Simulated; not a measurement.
# Energy of P along a strain of the cell

System: P (P4/mmm, 1 atom in the cell).
Method: DFT PBE+D3(BJ), scalar-relativistic, plane waves, PAW, no spin polarisation.

The 5 runs differ only in the geometry, by a strain of the cell at fixed fractional positions. Against run 3, the strain is εxx = η and εyy = η. The structure derives from an entry of the Crystallography Open Database.

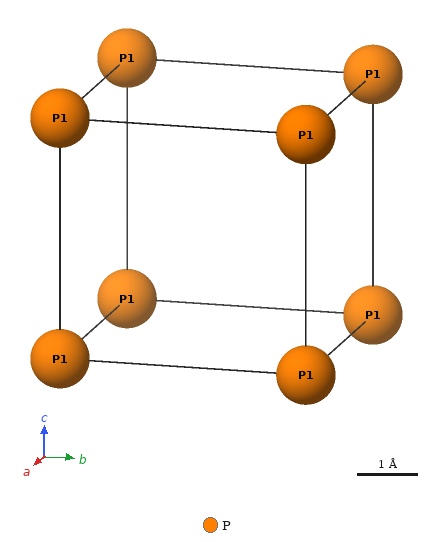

Figure 1. The structure of run 3 (ball-and-stick view of the cell of the calculation, seen slightly off an axis; atoms are numbered from 1 in the order of the input).

**Input of run 3**
```yaml
crystal:
  lattice:
    - [4.2729048574, 0.0, 0.0]
    - [0.0, 4.2729048574, 0.0]
    - [0.0, 0.0, 4.1591]
  atoms:
    - { symbol: P, position: [0.0, 0.0, 0.0] }
basis:
  ecutwfc: 350.0
kpoints:
  mp_grid: { grid: [12, 12, 12] }
hamiltonian:
  xc: pbe
  dispersion: d3bj
scf:
  occupations: { method: gaussian, width: 0.15 }
output:
  forces: true
  stress: true
  eigenvalues: true
```

Command:
```bash
dft run input.yaml --threads 1 --pin off --max-ram 2560MiB --backend cpu --events-out ev --progress --plain --runs-dir out
```

Lattice vectors (Å) and fractional positions of run 3:
```
   4.272905    0.000000    0.000000
   0.000000    4.272905    0.000000
   0.000000    0.000000    4.159100
P   0.000000  0.000000  0.000000
```

Run 4 differs from it as follows:
```diff
-    - [4.2729048574, 0.0, 0.0]
-    - [0.0, 4.2729048574, 0.0]
+    - [4.3797274788, 0.0, 0.0]
+    - [0.0, 4.3797274788, 0.0]
```

**Results, with one run withheld**

```tsv
run	strain parameter η (%)	free energy per atom, from the lowest run given (meV)	pressure (GPa)
1	−5.0000	0.00	−5.32
2	−2.5000	116.59	−4.78
3	0.0000	220.66	−4.29
4	2.5000	?	?
5	5.0000	394.73	−3.47
```

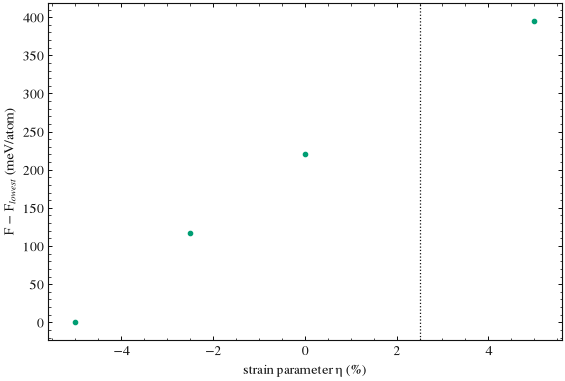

Figure 2. Free energy per atom of the runs given; the dotted line marks run 4.

Estimate the energy of run 4 from the others.

A quadratic polynomial in the coordinate, fitted to the 4 runs given, misses them by at most 0.26 meV per atom. With x = η + 0.6250, it reads F = 195.82 + 40.633 x − 0.93815 x² (meV per atom). At run 4 it gives 313.64 meV per atom, and the run itself gives 313.09. The fit has no minimum inside this range.

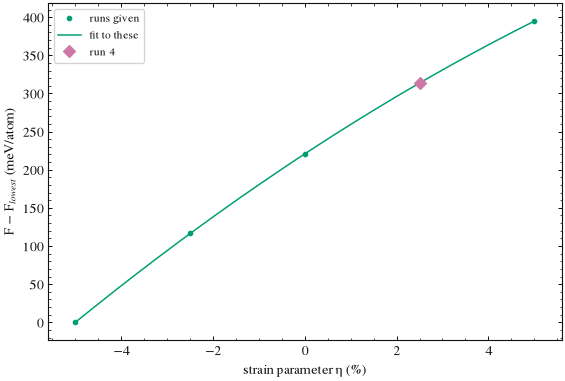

Figure 3. The fit and the withheld run.

**Output, shortened to warnings, some set-up lines, iterations and results (run 4)**
```
Warning: basis.ecutwfc = 350 eV is below the records' recommended 420 eV, and the density's cutoff is lower with it unless basis.ecutrho_ratio is high enough to keep the records' density cutoff: compare with a run at a higher cutoff
Basis set: ecut = 350 eV, 1189 PW (Γ), exchange–correlation on 54×54×54 points (8 copies of the dense FFT grid, shifted against one another)
Symmetry: 16 space group operations
k-points: 196 of 1728
Initial density: superposition of atomic densities (neutral atoms: chi_scale 0, normalization atom), corrected by the library's trained network
[...]
SCF iter   1: F=—  HF=-751.548828 eV  |F-HF|=—  |Δ(HF+E_count)|=         —  Δρ=1.77e-3  dr2=5.32e-3  ethr=1.77e-3  ⟨swp⟩=5.2  Hψ=10865  notcnv=0
SCF iter   2: F=—  HF=-751.548725 eV  |F-HF|=—  |Δ(HF+E_count)|=   1.03e-4  Δρ=7.66e-4  dr2=1.19e-3  ethr=1.06e-4  ⟨swp⟩=2.9  Hψ=3552  notcnv=0
SCF iter   3: F=—  HF=-751.548544 eV  |F-HF|=—  |Δ(HF+E_count)|=   1.82e-4  Δρ=2.40e-4  dr2=1.04e-4  ethr=2.37e-5  ⟨swp⟩=2.0  Hψ=1871  notcnv=0
SCF iter   4: F=—  HF=-751.548542 eV  |F-HF|=—  |Δ(HF+E_count)|=   1.41e-6  Δρ=1.09e-4  dr2=8.28e-6  ethr=2.07e-6  ⟨swp⟩=2.4  Hψ=1929  notcnv=0
SCF iter   5: F=—  HF=-751.548579 eV  |F-HF|=—  |Δ(HF+E_count)|=   3.65e-5  Δρ=1.24e-5  dr2=9.23e-8  ethr=1.66e-7  ⟨swp⟩=1.8  Hψ=1643  notcnv=0
SCF iter   6: F=-751.548579 eV  HF=-751.548579 eV  |F-HF|=2.94e-9  |Δ(HF+E_count)|=   6.38e-7  Δρ=1.16e-6  dr2=1.01e-9  ethr=1.85e-9  ⟨swp⟩=3.5  Hψ=6299  notcnv=0
SCF 1 converged in 6 iterations: F = -751.548579 eV  dr2 = 1.01e-9
SCF converged after 6 iterations
Free energy (F): -751.548579 eV
Harris-Foulkes:  -751.548579 eV  (|F-HF|=2.94e-9)
Internal energy: -751.509068 eV  (E = F + TS)
E sigma→0 (E₀):  -751.528824 eV
Entropy (-TS):   -0.039511 eV (-39.511 meV/atom)
Fermi energy:    -2.793001 eV
--- Per-component energies (eV) ---
  E_band       = -32.097276
  E_kinetic    = 61.619359
  E_local      = -139.914142  (includes V_loc(G=0)·N_el)
  E_nonlocal   = 33.587251
  E_hartree    = 36.179476
  E_xc         = -55.232708
  E_vxc        = -52.333939  (∫ρ·V_xc dr)
  E_paw        = -569.143003  (= ΣΔE_a)
  E_vpaw       = -7.414807  (= ΣTr[D̂ρ^β])
  E_aug_tail   = 0.000007  (compensation charges beyond the density's cutoff)
  E_ewald      = -118.525097
  E_disp       = -0.080212  (pairwise vdW)
  E_smearing   = -0.039511  (= −TS)
  E_closure    = 0.000000  (closes the sum)
  Σ components = -751.548579   (vs F -751.548579, Δ=0.00e0)
--- Forces (eV/Å), atoms counted from 1 ---
  atom   1  P     -0.00000000     0.00000000     0.00000000
  max |Σ_I F_I| component: 1.97e-31 eV/Å
--- Stress (GPa, compression-positive) ---
       -3.577828       0.000000       0.000000
        0.000000      -3.577828       0.000000
        0.000000       0.000000      -4.416651
  P = ⅓ Tr σ = -3.8574 GPa (-38.574 kbar)
```

The program warns: the cutoff is below the recommended one.

Run times: 5 timed runs behind this (PBE+D3(BJ) single point) needed 6.7 to 7.3 s of wall time each (median 7 s), on one thread of Intel Xeon at 2.7 GHz. The hosts were shared with other jobs. The program was a development build.
